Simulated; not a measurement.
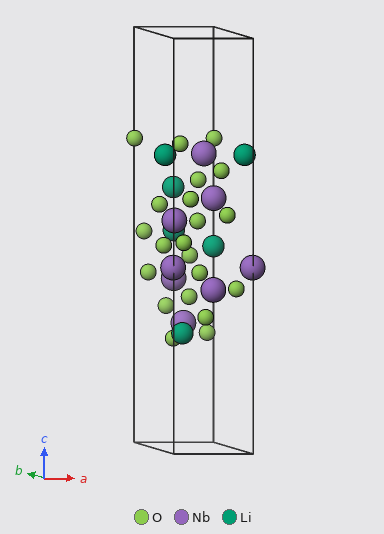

We look at a spheres-only model of the crystal from the side at a slight tilt. The outline marks the simulation cell.

LiNbO₃, a = 5.20 Å, b = 5.60 Å, c = 27.50 Å, α = 90.00°, β = 90.00°, γ = 117.64°.

The numbers come from DFT PBEsol, scalar-relativistic, plane waves, PAW, using plane waves to 420 eV, k-points on a 6×6×1 grid, Gaussian smearing of 0.05 eV, no spin polarisation.

How large a gap does the method give, if there is one?

Answer. A semiconductor at this level, with a gap of 2.86 eV on the k-mesh (the true edges may lie between mesh points, so the gap can be somewhat smaller).

The structure comes from a structure based on an entry of the Crystallography Open Database, from which, or from its relaxed cell, a slab was cut. The atoms were relaxed in a fixed cell with the program, DFT PBEsol, scalar-relativistic, plane waves, PAW.

Cost: the PBEsol relaxation behind this (30 atoms in its input) took 18 min (wall time) on 4 threads of Intel Xeon Platinum 8488C (Sapphire Rapids), with a peak memory of 2.9 GiB. The host was shared, and the program was a development build.
